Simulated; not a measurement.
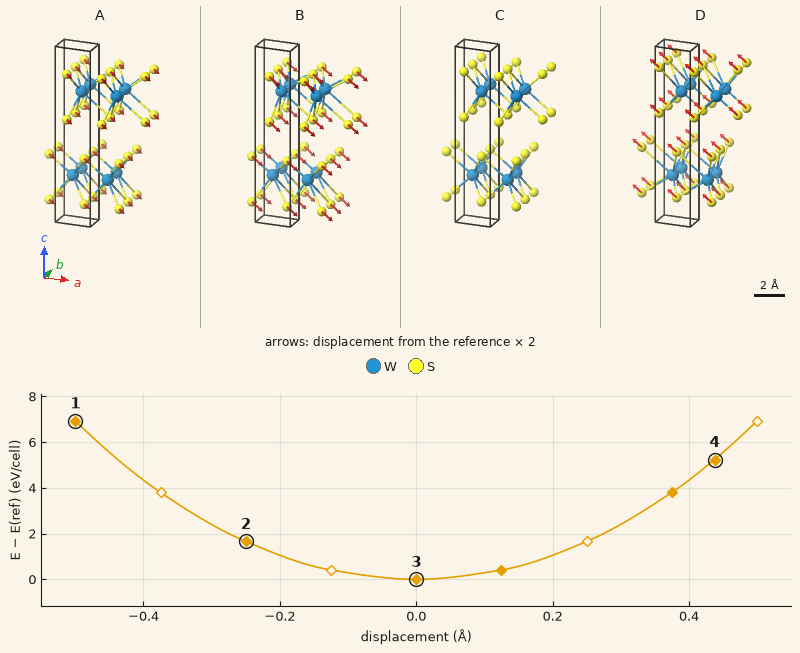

Energy scan for crystalline WS2 (P6_3/mmc), in which the whole S sublattice is shifted rigidly, towards the nearest copy of atom 2 (W) at 2.407 Å, all else fixed. The frames are shuffled; the numbered points of the plot belong to them. Hollow markers are points alike by symmetry, not computed again. Style: ball-and-stick. Shown: the cell of the calculation, repeated 2 × 2 × 1 with one cell outlined, slightly off an axis. Red arrows: displacements from the reference.

Level of theory: DFT PBE+D3(BJ), scalar-relativistic, plane waves, PAW. Settings: plane-wave cutoff 420 eV; k-point mesh 12 × 12 × 4; occupations gaussian; smearing width 0.05 eV; no spin polarisation. Energies (free energies at the smearing named) are counted from the relaxed crystal.

Q: Which frame belongs to which numbered point?

A: Point 1 is frame B (the displacement −0.50 Å, 6.94 eV/cell); 2 is frame A (the displacement −0.25 Å, 1.66 eV/cell); 3 is frame C (the displacement 0.00 Å, 0.00 eV/cell); 4 is frame D (the displacement 0.4375 Å, 5.24 eV/cell). The lowest computed point lies at the displacement 0.00 Å (0.00 eV/cell). At the ends of the scan the energy is 6.94 eV/cell (−0.50 Å) and 6.94 eV/cell (0.50 Å). A fit over the points gives a curvature at zero of about 53 eV/Å² per cell. The well is symmetric. At the highest point the shortest interatomic distance is 1.91 Å, against 2.41 Å in the reference. The distortion takes the space group from P6_3/mmc to Cm. The band gap on the mesh, 0.89 eV in the reference, closes at −0.50 Å, 0.4375 Å.

Timing: 6 of the runs behind this (PBE+D3(BJ) single point; inputs of 6 atoms) took 11 to 66 s of wall time each (median 48 s), on one thread of Intel Xeon Platinum 8259CL (Skylake/Cascade Lake). Launch command: `dft run input.yaml --threads 1 --pin off --max-ram 2560MiB --backend cpu --events-out ev --progress --plain --runs-dir out`. The hosts were shared, and the program was a development build.
